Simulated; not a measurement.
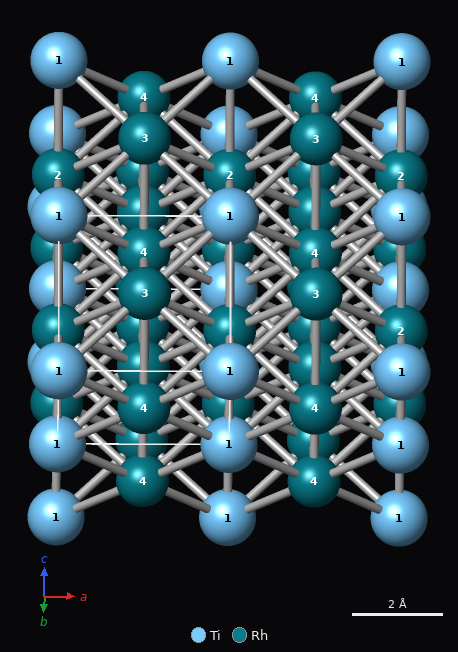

Reference structure: a symmetric starting cell of TiRh₃. A ball-and-stick model of the cell of the calculation, repeated 2 × 2 × 2 with one cell outlined, seen from a free direction.

These are results of DFT PBEsol, scalar-relativistic, plane waves, PAW, not measurements. Settings: plane-wave cutoff 420 eV; k-point mesh 12 × 12 × 12; occupations gaussian; smearing width 0.1 eV; no spin polarisation.

Now this is done to it. All lengths are scaled by −1.5 % (volume −4.4 %), the atoms keeping their fractional coordinates. No relaxation follows. The starting cell wasn't computed here and needn't be at equilibrium, so pressure and forces aren't due to the change alone.

### What is the effect?

The pressure is 7.5 GPa (not all of it need come from the change, since the unchanged cell can be under pressure at this level too). All forces vanish by symmetry. Near-neighbour distances before and after: Rh–Ti 2.703 → 2.663 Å, Rh–Rh 2.703 → 2.663 Å. The space group stays Pm-3m (No. 221).

Drawn alike, the variant:

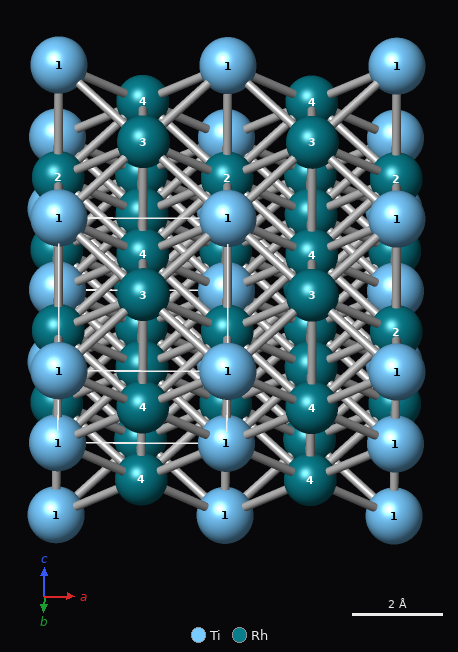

The PBEsol single point behind this (4 atoms in its input) took 16 s of wall time on one thread (processor not recorded). The command was `dft run input.yaml --threads 1 --pin off --max-ram 1331MiB --backend cpu --events-out ev --progress --plain --runs-dir out`. The program was a development build.
